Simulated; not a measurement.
CuO: several calculations on one system

**1. Relaxation**

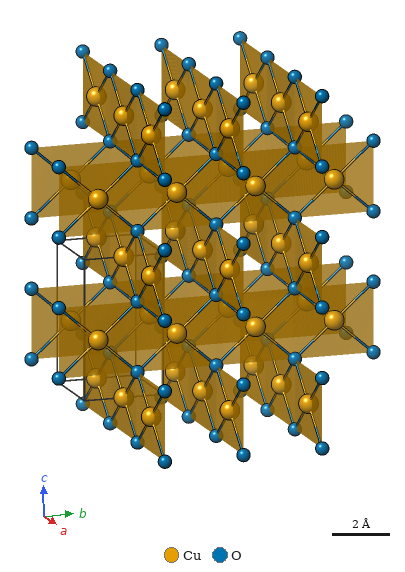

This is the input geometry for a relaxation of crystalline CuO (set up in C2/c). A polyhedral model of the cell of the calculation, repeated 2 × 3 × 2 with one cell outlined, seen slightly off an axis.

Case: relaxed at 3 GPa.

Theory: DFT PBE, scalar-relativistic, plane waves, PAW.

The input:
```yaml
crystal:
  lattice:
    - [2.0678727007, -2.0626796268, 0.043841449]
    - [2.0678727007, 2.0626796268, 0.043841449]
    - [-0.1129235408, 0.0, 5.1016276478]
  atoms:
    - { symbol: Cu, position: [0.5, 0.0, 0.5] }
    - { symbol: Cu, position: [0.0, 0.5, 0.0] }
    - { symbol: O, position: [0.5002453213, 0.4997546787, 0.25] }
    - { symbol: O, position: [0.4997546787, 0.5002453213, 0.75] }
basis:
  ecutwfc: 420
kpoints:
  mp_grid: { grid: [14, 14, 8] }
hamiltonian:
  xc: pbe
scf:
  occupations: { method: gaussian, width: 0.1 }
output:
  forces: true
  stress: true
  eigenvalues: true
relax:
  adjacent_minimum: "off"
  f_tol: 0.008
  max_steps: 50
  cell: { stress_tol: 0.08, p_target: 3.0 }
```

Command:
```bash
dft run input.yaml --threads 1 --pin off --max-ram 2560MiB --backend cpu --events-out ev --progress --plain --runs-dir out
```

> Where does the relaxation end?

The atoms keep their places relative to the cell (all moves are under 0.005 Å). The drawn cell changes as follows: a = b 2.921 → 2.920 Å (0.0 %), c 5.103 → 5.144 Å (+0.8 %); the volume changes by +0.7 %. Some distances before and after: Cu1–O3 1.939 → 1.946 Å. The space group (tolerance 0.01 Å) goes from Cccm (No. 66) to P4_2/mmc (No. 131). Over 3 accepted moves (5 points after the start) the energy falls by 8.7 meV per cell of the calculation. With the target pressure of 3 GPa, the enthalpy E + pV changes by −2.9 meV per cell of the calculation. The largest force component goes from 0.00039 to 0.00017 eV/Å. The pressure goes from 4.57 to 3.00 GPa. The SCF was repeated twice at an unchanged geometry on a basis and grid sized afresh for the cell, which shifted the energy by 1.3 meV per cell of the calculation at most.

Step by step:

```csv
step,"E − E(0), meV/atom","largest force component, eV/Å","pressure, GPa","volume, Å³/atom",note
0,0.00,0.0004,4.57,10.885,
1,-1.04,0.0002,3.79,10.921,
2,-1.78,0.0001,3.02,10.960,
3,-2.12,0.0001,3.06,10.960,"same geometry, new basis"
4,-2.17,0.0002,3.00,10.963,
5,-2.18,0.0002,3.00,10.963,"same geometry, new basis"
```

**2. Relaxation**

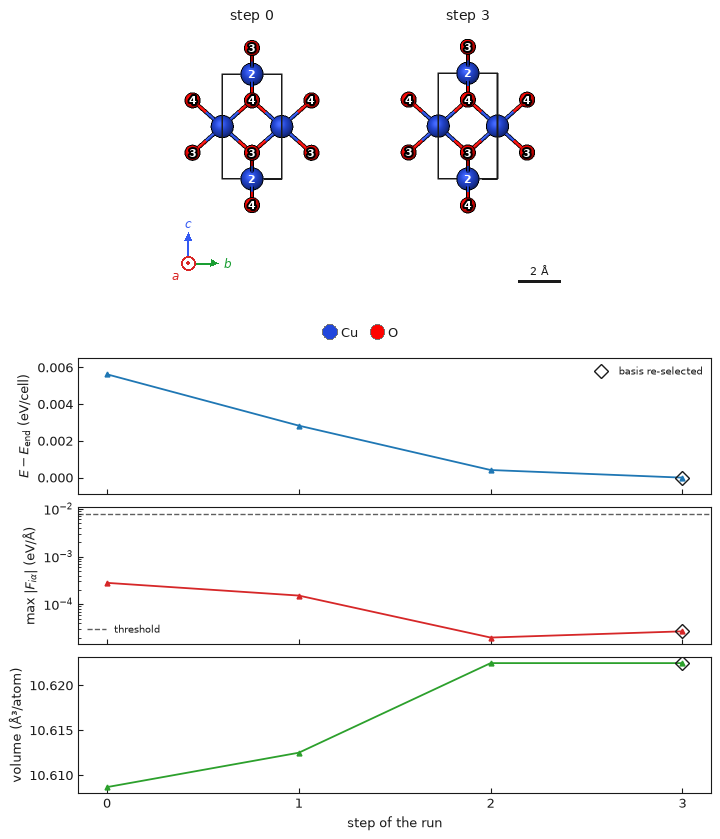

First and last geometry of a relaxation of crystalline CuO (set up in C2/c), with the history of the run. Style: ball-and-stick. Shown: the cell of the calculation, along the a axis.

Case: relaxed at 8 GPa.

Theory: DFT PBE, scalar-relativistic, plane waves, PAW. Settings: plane-wave cutoff 420 eV; k-point mesh 14 × 14 × 8; occupations gaussian; smearing width 0.1 eV; target pressure 8 GPa; no spin polarisation; cell and atoms relaxed; force threshold 0.008 eV/Å; at most 50 steps.

> Read the history and describe the run.

It converged. The energy falls by 5.6 meV per cell of the calculation in 2 accepted moves (3 points after the start). With the target pressure of 8 GPa, the enthalpy E + pV changes by −2.9 meV per cell of the calculation. Largest force component: 0.00028 eV/Å at the start, under 0.0001 eV/Å at the end. The pressure goes from 8.87 to 8.00 GPa. At 1 point the geometry stayed and the basis and grid were re-selected for the new cell (energy shift of 0.4 meV per cell of the calculation at most each time). No atom moves by more than 0.005 Å relative to the cell. The drawn cell changes as follows: a = b 2.888 → 2.877 Å (−0.4 %), c 5.088 → 5.134 Å (+0.9 %); the volume changes by +0.1 %. The space group, which depends on the tolerance, stays P4_2/mmc (No. 131).

```tsv
step	E − E(0), meV/atom	largest force component, eV/Å	pressure, GPa	volume, Å³/atom	note
0	0.00	0.0003	8.87	10.609	
1	-0.70	0.0002	8.46	10.613	
2	-1.30	0.0000	7.98	10.622	
3	-1.41	0.0000	8.00	10.622	same geometry, new basis
```

**3. Series**

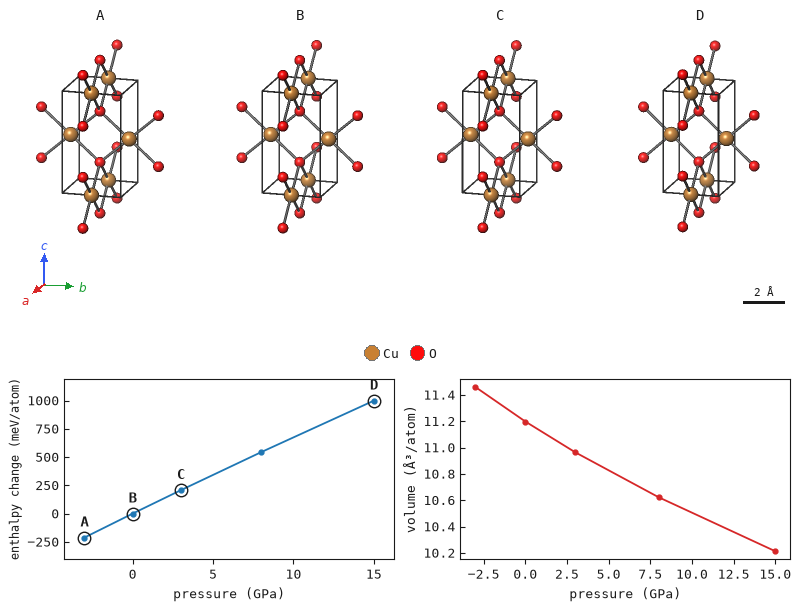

Members of a series of calculations on crystalline CuO (set up in C2/c), marked on the first curve. A ball-and-stick model of the cell of the calculation, seen slightly off an axis.

Level of theory: DFT PBE, scalar-relativistic, plane waves, PAW. Set-up: plane-wave cutoff 420 eV; k-point mesh 14 × 14 × 8; occupations gaussian; smearing width 0.1 eV; no spin polarisation.

Question: Describe the series.

Answer: The structure is relaxed at several pressures. A (pressure −3.0 GPa): enthalpy change −212 meV/atom, volume 11.46 Å³ per atom. B (pressure 0.0 GPa): enthalpy change 0.0 meV/atom, volume 11.20 Å³ per atom. C (pressure 3.0 GPa): enthalpy change 207 meV/atom, volume 10.96 Å³ per atom. D (pressure 15.0 GPa): enthalpy change 999 meV/atom, volume 10.21 Å³ per atom. The rest compares A with D. The volume changes by −10.9 %, with a = b 2.980 → 2.821 Å (−5.3 %), c 5.162 → 5.135 Å (−0.5 %). Among the bonded contacts that change: Cu–O 1.971 → 1.907 Å.

Run times: 5 of the runs behind this (inputs of 4 atoms) took 1.9 to 5.4 min of wall time each (median 2.7 min), on one thread of Arm Neoverse V1. Of these: PBE cell relaxation, 5.4 min. The hosts were shared, and the program was a development build.
